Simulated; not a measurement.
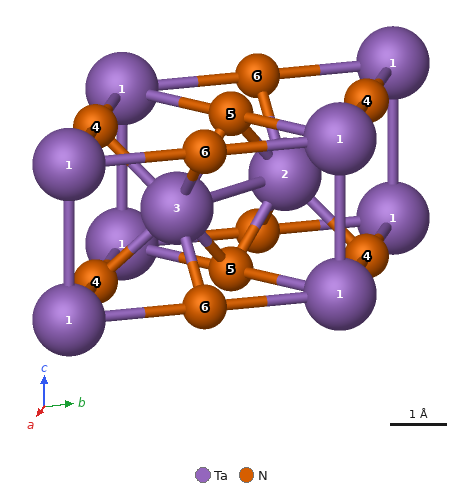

The structure as given in the input (ball-and-stick view of the cell of the calculation, seen slightly off an axis; atoms are numbered from 1 in the order of the input).

## Band-structure calculation of TaN (part 1 of 2)

System: TaN (P6/mmm, 6 atoms in the cell).
Method: DFT, PBE, all-electron LAPW, scalar-relativistic, no spin polarisation.

The structure derives from an entry of the Crystallography Open Database. Figures and captions count atoms from 1; the log counts them from 0 in places.

Input file
```yaml
crystal:
  lattice:
    - [5.1849992558, 0.0, 0.0]
    - [-2.5924996279, 4.4903410741, 0.0]
    - [0.0, 0.0, 2.908]
  atoms:
    - { symbol: Ta, position: [0.0, 0.0, 0.0] }
    - { symbol: Ta, position: [0.3333333333, 0.6666666667, 0.5] }
    - { symbol: Ta, position: [0.6666666667, 0.3333333333, 0.5] }
    - { symbol: "N", position: [0.5, 0.0, 0.0] }
    - { symbol: "N", position: [0.5, 0.5, 0.0] }
    - { symbol: "N", position: [0.0, 0.5, 0.0] }
kpoints:
  mp_grid: { grid: [5, 5, 8] }
  band_path:
    path:
      - [0.0, 0.0, 0.0]
      - [0.5, 0.0, 0.0]
      - [0.3333333333, 0.3333333333, 0.0]
      - [0.0, 0.0, 0.0]
      - [0.0, 0.0, 0.5]
      - [0.5, 0.0, 0.5]
      - [0.3333333333, 0.3333333333, 0.5]
      - [0.0, 0.0, 0.5]
      - [0.5, 0.0, 0.5]
    npoints: 14
scf:
  occupations: { method: fermi_dirac, width: 0.03 }
hamiltonian:
  xc: pbe
  pseudopotentials: { kind: all_electron, lapw: { basis_error: 0.0005 } }
output:
  forces: true
  stress: true
  eigenvalues: true
  fatbands: true
  populations: true
  dos: { projected: true, de: 0.2, e_range: [-14, 8] }
```

Run on 2 threads of Arm Neoverse V2, 24 GiB of memory available, shared host.

Launched with:
```bash
dft run input.yaml --threads 2 --pin off --max-ram 6144MiB --backend cpu --events-out ev --progress --plain --runs-dir out
```

Output
```
Ta: projections on atomic orbitals take those of the free atom 1s2 2s2 2p6 3s2 3p6 3d10 4s2 4p6 4d10 4f14 5s2 5p6 5d3 6s2, of charge +0.00 (hamiltonian.pseudopotentials.projection_atoms)
N: projections on atomic orbitals take those of the free atom 1s2 2s2 2p3, of charge +0.00 (hamiltonian.pseudopotentials.projection_atoms)
LAPW: plane waves up to 10.711 Å⁻¹, error target 5.0e-4 eV per atom; small_component_spin mean_spin; N in spheres of 0.877 Å, 7 of its electrons in bands, Dirac shells []; Ta in spheres of 1.209 Å, 45 of its electrons in bands, Dirac shells [] (how accurate: hamiltonian.pseudopotentials.lapw.basis_error, Limitations)
Engine: dft, aarch64-unknown-linux-gnu
Pseudopotentials: kind: all_electron
Pseudopotential: Ta, LAPW, valence charge 45, lapw/all_electron/scalar/gaussian/Ta, Koelling and Harmon's equation, gaussian nucleus
Pseudopotential: N, LAPW, valence charge 7, lapw/all_electron/scalar/gaussian/N, Koelling and Harmon's equation, gaussian nucleus
Functional definition: PBE
  parameter kappa = 0.804
  parameter beta = 0.06672455060314922
  exchange = pbe_x(kappa = kappa, mu = beta*pi^2/3)
  correlation = pbe_c(beta = beta)
Crystal: 6 atoms, lattice volume = 67.705 Å³
Basis set: ecut = 437.08389107458004 eV, 1407 PW (Γ), exchange–correlation at level 2
Bands: 94, of which v1, the nominal top of the filled ones, is band 78 counted from 1 (77 counted from 0)
Symmetry: 24 space group operations
Space group: P6/mmm (ITA 191), of the structure as read, at distance tolerance 4.1e-5 Å
k-points: 25 of 200
Non-local potential: Ta, projectors of the file, none
Non-local potential: N, projectors of the file, none
Initial density: superposition of atomic densities (chi_scale 0.1, normalization cell, long waves kept (reshape's long-wave potential 0.03 eV rms))
Initial wavefunctions: plane waves of lowest kinetic energy (no species holds an atomic orbital)
Functional: x = pbe(κ = 0.804, μ = 0.2195149727645171), c = pbe(β = 0.06672455060314922)
iter 1 solved again at ethr=1.18e-2 eV; its pass at ethr=1.00e-1 eV (dr2=1.84e1 eV) is discarded
SCF iter   1: F=—  HF=-1278188.712635 eV  |F-HF|=—  |Δ(HF+E_count)|=         —  Δρ=1.47e-1  dr2=1.84e1  ethr=1.18e-2  ⟨swp⟩=2.0  Hψ=14436  notcnv=0
preconditioner: auto → Resta (q_TF=auto, 3.136 Å⁻¹)  ε∞=4.4  [insulator: Δε(μ)=0.169 eV  Ē_g=23.348 eV  σ=0.030 eV  W_gap=0.63  n_scr=32 (ndim 8)  ℏωp=42.8 eV  f_vac=0.000  D(μ)=1.04/eV (n_scr^D=6)  ε∞_Penn≈4.4]
iter 2 solved again at ethr=3.71e-4 eV; its pass at ethr=1.18e-2 eV (dr2=5.79e-1 eV) is discarded
SCF iter   2: F=—  HF=-1278182.390087 eV  |F-HF|=—  |Δ(HF+E_count)|=    6.32e0  Δρ=3.16e-2  dr2=5.79e-1  ethr=3.71e-4  ⟨swp⟩=2.0  Hψ=11847  notcnv=0
preconditioner: auto → Kerker (q_TF=auto, 3.136 Å⁻¹)  [metal: Δε(μ)=0.053 eV  Ē_g=24.281 eV  σ=0.030 eV  W_gap=0.41  n_scr=32 (ndim 8)  ℏωp=42.8 eV  f_vac=0.000  D(μ)=1.94/eV (n_scr^D=8)]
SCF iter   3: F=—  HF=-1278182.095452 eV  |F-HF|=—  |Δ(HF+E_count)|=   2.95e-1  Δρ=3.22e-2  dr2=8.48e-1  ethr=3.71e-4  ⟨swp⟩=3.0  Hψ=7567  notcnv=0
SCF iter   4: F=—  HF=-1278182.037438 eV  |F-HF|=—  |Δ(HF+E_count)|=         —  Δρ=1.06e-2  dr2=9.38e-2  ethr=3.71e-4  ⟨swp⟩=2.0  Hψ=7126  notcnv=0
the basis was enlarged: its passes take 2.5 MiB over the memory plan, 2 of 2 planned eigensolver slots
SCF iter   5: F=—  HF=-1278181.954647 eV  |F-HF|=—  |Δ(HF+E_count)|=   8.28e-2  Δρ=4.03e-3  dr2=1.01e-2  ethr=6.01e-5  ⟨swp⟩=2.0  Hψ=7409  notcnv=0
SCF iter   6: F=—  HF=-1278181.957136 eV  |F-HF|=—  |Δ(HF+E_count)|=   2.49e-3  Δρ=1.70e-3  dr2=2.38e-3  ethr=6.50e-6  ⟨swp⟩=2.0  Hψ=7040  notcnv=0
SCF iter   7: F=—  HF=-1278181.955777 eV  |F-HF|=—  |Δ(HF+E_count)|=   1.36e-3  Δρ=1.04e-3  dr2=1.02e-3  ethr=1.53e-6  ⟨swp⟩=2.0  Hψ=7029  notcnv=0
SCF iter   8: F=—  HF=-1278181.955529 eV  |F-HF|=—  |Δ(HF+E_count)|=   2.48e-4  Δρ=6.21e-4  dr2=3.48e-4  ethr=6.57e-7  ⟨swp⟩=2.0  Hψ=7029  notcnv=0
SCF iter   9: F=—  HF=-1278181.955478 eV  |F-HF|=—  |Δ(HF+E_count)|=   5.06e-5  Δρ=4.66e-4  dr2=2.05e-4  ethr=2.23e-7  ⟨swp⟩=2.1  Hψ=7031  notcnv=0
SCF iter  10: F=—  HF=-1278181.955428 eV  |F-HF|=—  |Δ(HF+E_count)|=   5.06e-5  Δρ=8.72e-5  dr2=8.12e-6  ethr=1.32e-7  ⟨swp⟩=2.0  Hψ=7031  notcnv=0
SCF iter  11: F=—  HF=-1278181.955427 eV  |F-HF|=—  |Δ(HF+E_count)|=   3.95e-7  Δρ=3.39e-5  dr2=1.10e-6  ethr=5.20e-9  ⟨swp⟩=2.0  Hψ=7029  notcnv=0
SCF iter  12: F=—  HF=-1278181.955427 eV  |F-HF|=—  |Δ(HF+E_count)|=   1.68e-7  Δρ=1.61e-5  dr2=2.12e-7  ethr=7.08e-10  ⟨swp⟩=2.8  Hψ=7071  notcnv=0
SCF iter  13: F=-1278181.955427 eV  HF=-1278181.955427 eV  |F-HF|=2.03e-8  |Δ(HF+E_count)|=   8.43e-8  Δρ=4.16e-6  dr2=1.47e-8  ethr=1.36e-10  ⟨swp⟩=2.0  Hψ=7029  notcnv=0
SCF 1 converged in 13 iterations: F = -1278181.955427 eV  dr2 = 1.47e-8
```

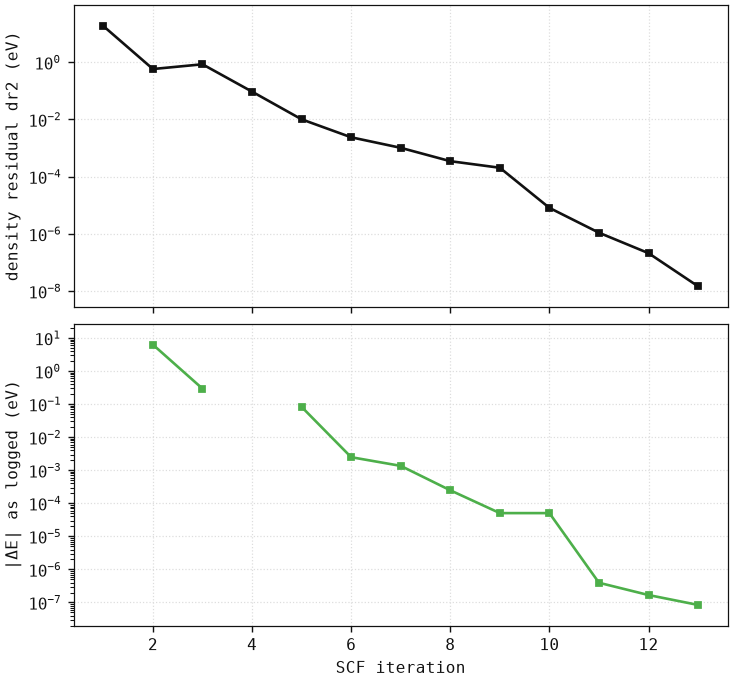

Convergence of the self-consistent field: density residual dr2 and size of the energy change against the SCF iteration. The residual falls almost steadily, with no more than small rises.

```
NSCF: frozen V_eff on 113 k-points
SCF converged after 13 iterations
Free energy (F): -1278181.955427 eV
Harris-Foulkes:  -1278181.955427 eV  (|F-HF|=2.03e-8)
Internal energy: -1278181.952820 eV  (E = F + TS)
E sigma→0 (E₀):  -1278181.954124 eV
Entropy (-TS):   -0.002607 eV (-0.435 meV/atom)
Fermi energy:    24.665629 eV
--- Per-component energies (eV) ---
  E_band       = -17461.648769
  E_kinetic    = 1426279.464291
  E_xc         = -26437.369272
  E_electrostatic = -2678024.047838  (all electrons and nuclei)
  E_smearing   = -0.002607  (= −TS)
  E_closure    = 0.000000  (closes the sum)
  E_atoms      = -1278123.336214  (free atoms, spherical and without spin; not in F)
  Σ components = -1278181.955427   (vs F -1278181.955427, Δ=0.00e0)
  Basis errors (estimates in eV, not in F): energy 2.0e-4 per atom: plane waves 1.8e-4 (1.0e-4 summed), levels above the bands 1.2e-151, relativity 1.4e-8, radial functions 1.9e-5, core shells 3.2e-11; eigenvalues (radial functions only) 1.5e-6; not estimated: angular momenta, meshes, grids; target (lapw.basis_error) 5.0e-4; muffin-tin radii N 0.877 Å, Ta 1.209 Å
--- Forces (eV/Å), atoms counted from 1 ---
  atom   1  Ta     0.00000000     0.00000000     0.00000000
  atom   2  Ta     0.00000000    -0.00000000    -0.00000000
  atom   3  Ta     0.00000000     0.00000000     0.00000000
  atom   4  N      0.00000000    -0.00000000    -0.00000000
  atom   5  N      0.00000000    -0.00000000    -0.00000000
  atom   6  N      0.00000000     0.00000000     0.00000000
  max |Σ_I F_I| component: 9.25e-18 eV/Å
--- Stress (GPa, compression-positive) ---
       10.079902      -0.000000      -0.000000
        0.000000      10.079902       0.000000
       -0.000000       0.000000      11.038851
  P = ⅓ Tr σ = 10.3996 GPa (103.996 kbar)
--- Band table (eV; the first three rows and the last of 25) ---
  k-point 0: bands = ["-511.3153", "-511.3153", "-511.1191", "-371.8546", "-371.8546", "-371.8546", "-371.8546", "-371.8019", "-371.8019", "-371.6703", "-371.6703", "-371.5768", "-352.8685", "-352.8685", "-352.8685", "-193.4212", "-193.4212", "-193.4212", "-193.4212", "-193.3862", "-193.3862", "-193.3862", "-193.3862", "-193.3615", "-193.3615", "-193.2449", "-193.2449", "-193.1631", "-193.1631", "-193.1430", "-44.5896", "-44.5414", "-44.1954", "-11.5126", "-11.5126", "-11.1136", "-11.1136", "-10.9034", "-10.7647", "-10.7627", "-10.7627", "-10.0067", "3.6263", "3.6570", "3.6694", "3.6694", "3.6860", "3.6860", "3.6914", "3.6916", "3.6977", "3.6977", "3.7042", "3.7042", "3.7455", "3.7662", "3.8452", "3.8456", "3.9501", "3.9501", "3.9864", "3.9864", "4.0376", "6.2056", "9.4629", "9.4629", "14.3738", "17.4513", "17.4513", "18.4488", "18.4488", "19.0627", "21.4559", "21.6286", "21.6286", "22.1310", "22.5793", "23.4160", "23.4160", "25.4745", "25.4745", "25.9140", "26.8332", "26.8332", "27.7705", "27.9294", "27.9294", "28.3228", "28.3228", "32.6723", "32.6723", "32.8295", "33.7827", "33.7827"]
  k-point 1: bands = ["-511.3153", "-511.3153", "-511.1191", "-371.8546", "-371.8546", "-371.8546", "-371.8546", "-371.8019", "-371.8019", "-371.6703", "-371.6703", "-371.5768", "-352.8685", "-352.8685", "-352.8685", "-193.4212", "-193.4212", "-193.4212", "-193.4212", "-193.3862", "-193.3862", "-193.3862", "-193.3862", "-193.3615", "-193.3615", "-193.2449", "-193.2449", "-193.1631", "-193.1631", "-193.1430", "-44.5827", "-44.5347", "-44.1899", "-11.4895", "-11.4895", "-11.0898", "-11.0898", "-11.0497", "-10.8952", "-10.7599", "-10.7599", "-10.1056", "3.6309", "3.6577", "3.6660", "3.6660", "3.6915", "3.6915", "3.6916", "3.6917", "3.7004", "3.7004", "3.7053", "3.7053", "3.7379", "3.7582", "3.8453", "3.8458", "3.9491", "3.9491", "3.9902", "3.9902", "4.0302", "6.5510", "9.3019", "9.3019", "14.9416", "17.4566", "17.4566", "18.3391", "18.3391", "18.8902", "20.8671", "20.8671", "21.4553", "22.2070", "23.2427", "23.7549", "23.7549", "25.3584", "25.3584", "26.0844", "27.1115", "27.1115", "27.7158", "27.7158", "27.9405", "29.0805", "29.0805", "31.9252", "31.9252", "33.4505", "34.4301", "34.4301"]
```

Cost: the run behind this (6 atoms in its input) took 2.9 min of wall time on 2 threads of Arm Neoverse V2. The machine was shared with other jobs. The program was a development build.
